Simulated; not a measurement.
System: GaSe, space group R3m (No. 160), 4 atoms in the primitive cell; a = 3.774 Å, c = 26.114 Å (hexagonal axes). The share of short-range exact exchange is varied in a hybrid of HSE form (ω = 0.2 Å⁻¹). Method: built-in PAW, no spin polarisation, no spin-orbit coupling, 4×4×4 k mesh, 420 eV cutoff.

At 25 % the lowest conduction levels at the points plotted lie 2.25 eV (Z), 2.48 eV (L), 2.53 eV (F) and 2.84 eV (Γ) above the valence top at Z.

Question: How does each level move from 5 % to 50 %?

Answer: Z rises by 1.78 eV, L rises by 1.33 eV, F rises by 1.48 eV and Γ rises by 1.80 eV. Straight lines have slopes of +0.40 at Z, +0.30 at L, +0.33 at F and +0.40 at Γ (eV for each 10 % of exact exchange). The points bend away from straight lines by up to 0.03 eV, so these are means over the range.

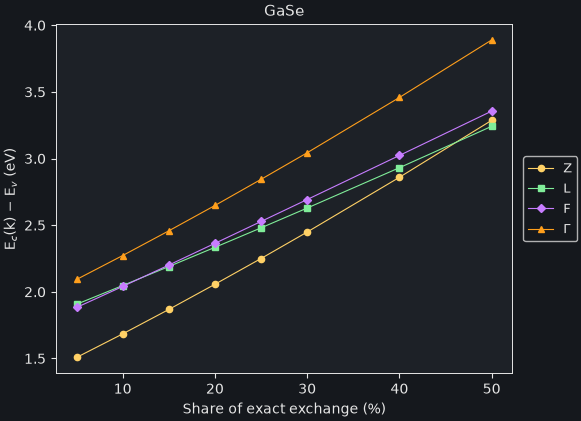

Lowest conduction level at each named k point, counted from the valence-band top at Z. In reduced coordinates of the cell that was run, Z is (0.5, 0.5, 0.5), L is (0.5, 0, 0) and F is (0.5, 0.5, 0).

| exact exchange | Z (eV) | L (eV) | F (eV) | Γ (eV) |
| --- | --- | --- | --- | --- |
| 5 % | 1.51 | 1.91 | 1.88 | 2.09 |
| 10 % | 1.68 | 2.05 | 2.04 | 2.27 |
| 15 % | 1.87 | 2.19 | 2.20 | 2.46 |
| 20 % | 2.06 | 2.33 | 2.36 | 2.65 |
| 25 % | 2.25 | 2.48 | 2.53 | 2.84 |
| 30 % | 2.45 | 2.63 | 2.69 | 3.04 |
| 40 % | 2.86 | 2.93 | 3.02 | 3.46 |
| 50 % | 3.29 | 3.24 | 3.36 | 3.89 |

The k mesh is coarse, so the values aren't converged, least of all with exact exchange. Spin-orbit coupling is left out, which matters for Se. The PAW data sets were made with another functional. Most measured crystals of this composition in the Crystallography Open Database have another space group (No. 187). So large a share of exact exchange usually overstates gaps.

Time and hardware: 8 timed runs behind this (inputs of 4 atoms) took 90 s to 2.5 min of wall time each (median 2 min), on 2 threads of Intel Xeon at 2.7 GHz. Launch command: `dft run input.yaml --threads 2 --pin off --max-ram 5632MiB --backend cpu --events-out ev --progress --plain --runs-dir out`. The hosts were shared, so the times are rough. The program was a development build.
